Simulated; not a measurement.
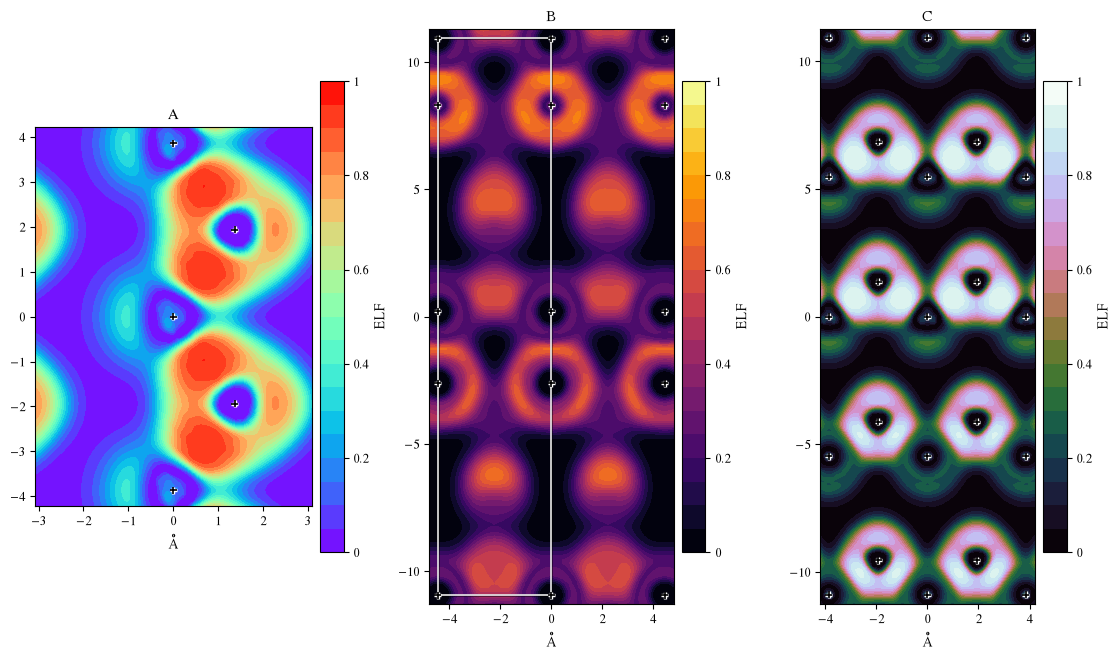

The ELF of 3 systems, each on a plane through atoms (crosses mark nuclei in the plane).

Level of theory: DFT PBEsol, scalar-relativistic, plane waves, PAW.

System 1: AlGaP2, the (100) plane of the conventional cell. Space group P-4m2.

```xyz
16
Lattice="3.8584 0.0000 0.0000 0.0000 3.8584 0.0000 0.0000 0.0000 21.8062" Properties=species:S:1:pos:R:3 pbc="T T T"
Al    1.9292    0.0000   17.6949
Al    0.0000    1.9292   20.4355
P     1.9292    1.9292   19.0648
P     0.0000    0.0000    0.0000
Al    1.9292    0.0000    1.3707
Al    0.0000    1.9292    4.1113
P     1.9292    1.9292    2.7415
P     0.0000    0.0000    5.4769
Ga    1.9292    0.0000    6.8371
Ga    0.0000    1.9292    9.5479
P     1.9292    1.9292    8.1930
P     0.0000    0.0000   10.9031
Ga    1.9292    0.0000   12.2584
Ga    0.0000    1.9292   14.9691
P     1.9292    1.9292   13.6132
P     0.0000    0.0000   16.3294
```

System 2: AlP, the (011) plane of the conventional cell. Space group F-43m.

```
Al P
1.0
     5.47035    0.00000    0.00000
     0.00000    0.00000   -5.47035
     0.00000    5.47035    0.00000
Al P
4 4
Direct
  0.50000 0.50000 0.00000
  0.00000 0.50000 0.50000
  0.00000 0.00000 0.00000
  0.50000 0.00000 0.50000
  0.25000 0.75000 0.25000
  0.75000 0.75000 0.75000
  0.75000 0.25000 0.25000
  0.25000 0.25000 0.75000
```

System 3: In2SbAs, the (010) plane of the conventional cell. Space group R3m; a structure from a database of computed crystals, not necessarily the ambient phase.

Q: Match each panel to its system.

A: Panel A is system 2, AlP: the plane holds Al and P. Al–P (2.37 Å): the ELF peaks at about 0.95 between the atoms: a covalent bond. Panel B is system 3, In2SbAs: the plane holds In, Sb and As. In–As (2.64 Å): the ELF peaks at about 0.75 between the atoms. Panel C is system 1, AlGaP2: the plane holds Al, P and Ga. Ga–P (2.36 Å): the ELF peaks at about 0.90 in the valence shell of P, 0.9 Å from its nucleus, and is about 0.75 at the midpoint.

Wall time of the runs: PBEsol cell relaxation (2 runs, 2 to 16 atoms), 11 s to 1.9 min each on 1 to 2 threads; PBEsol single point (4 atoms), 6.2 min on one thread. They ran on Arm Neoverse N1 or Arm Neoverse V2. Launch command of the longest: `dft run input.yaml --threads 1 --pin off --max-ram 2560MiB --backend cpu --events-out ev --progress --plain --runs-dir out`. The times give a sense of scale, and aren't a controlled comparison. The hosts were shared, and the program was a development build.
